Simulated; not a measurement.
# LaCoC$_{2}$: what the fields show

```cif
data_structure
_symmetry_space_group_name_H-M 'P 1'
_symmetry_Int_Tables_number 1
_cell_length_a 5.4058
_cell_length_b 5.4047
_cell_length_c 7.3445
_cell_angle_alpha 90.000
_cell_angle_beta 101.996
_cell_angle_gamma 90.000
_cell_volume 209.90
loop_
_atom_site_label
_atom_site_type_symbol
_atom_site_fract_x
_atom_site_fract_y
_atom_site_fract_z
_atom_site_occupancy
C1 C 0.67134 0.17964 0.22649 1
C2 C 0.17134 0.67964 0.22649 1
C3 C 0.67134 0.82036 0.72649 1
C4 C 0.17134 0.32036 0.72649 1
C5 C 0.51787 0.07586 0.07336 1
C6 C 0.01787 0.57586 0.07336 1
C7 C 0.51787 0.92414 0.57336 1
C8 C 0.01787 0.42414 0.57336 1
Co1 Co 0.44299 0.92833 0.30476 1
Co2 Co 0.94299 0.42833 0.30476 1
Co3 Co 0.44299 0.07167 0.80476 1
Co4 Co 0.94299 0.57167 0.80476 1
La1 La 0.50079 0.42654 0.49839 1
La2 La 0.00079 0.92654 0.49839 1
La3 La 0.50079 0.57346 0.99839 1
La4 La 0.00079 0.07346 0.99839 1
```

Space group Cc; a cell that goes back to a database of computed crystals (as listed there, or changed since), not necessarily the ambient phase; computed without spin polarisation.

These are results of DFT PBEsol, scalar-relativistic, plane waves, PAW, not measurements.

In a PAW calculation such maps are meaningful between the atoms, not at the nuclei.

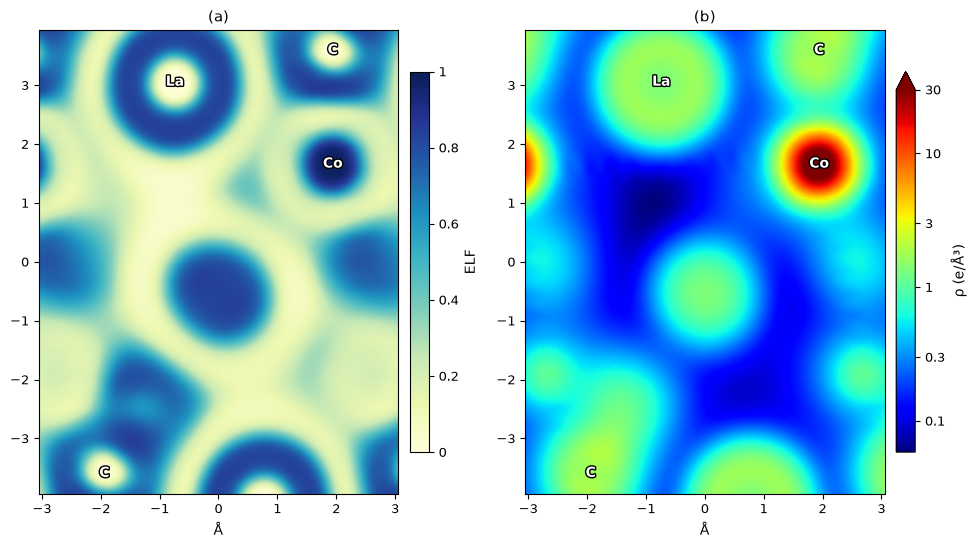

Figure 1. (a) ELF; (b) valence charge density (pseudo) on the (010) plane of the conventional cell.

### Describe what can be read from this map.

The plane passes through C, Co and La nuclei. Atoms just off the plane (C, 0.6 Å away, Co, 0.8 Å away and La, 0.8 Å away) can leave unmarked features too. Co–C (1.93 Å): the density is about 0.8 e/Å³ at the midpoint; the ELF peaks at about 0.85 in the valence shell of C, 0.6 Å from its nucleus, and is about 0.30 at the midpoint. La–C (2.73 Å): the density is about 0.27 e/Å³ at the midpoint; the ELF peaks at about 0.80 in the valence shell of C, 0.7 Å from its nucleus, and drops to about 0.15 between the two atoms (no localised pair shows between them). Between the atoms the lowest density in this plane is 0.06 e/Å³. The features right at Co and La lie inside the PAW spheres, where the map follows smoothed inner orbitals and isn't to be read closely.

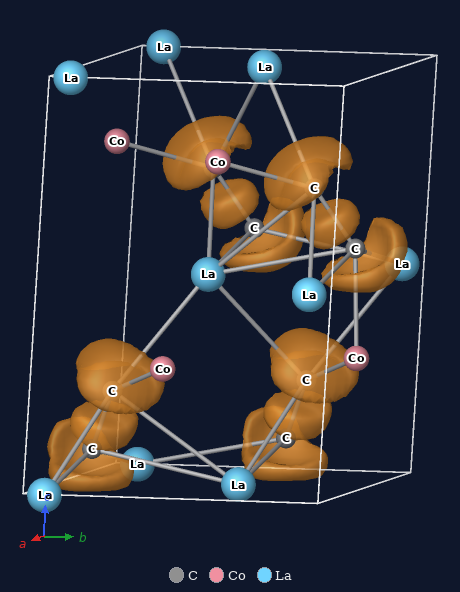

Figure 2. Isosurface of the electron localisation function at 0.75 (orange), seen slightly off an axis. Core shells and regions of very low density are left out. Sticks mark near contacts.

### Describe the localisation domains.

The surface consists of four regions between bonded C–C atoms (shared pairs) and eight regions wrapped around C (the valence shell of each), counted in one cell of 16 atoms. Any copies at cell faces, edges or corners count once. Along the contacts the grid gives the following. C–C (1.37 Å): the ELF peaks at about 0.90 between the atoms.

Run time: the PBEsol single point behind this (16 atoms in its input) took 5 s of wall time on 8 threads of Arm Neoverse V2, with a peak memory of 1.1 GiB. The command was `dft run input.yaml --threads 8 --pin off --max-ram 14336MiB --backend cpu --events-out ev --progress --plain --runs-dir out`. The host was shared, and the program was a development build.
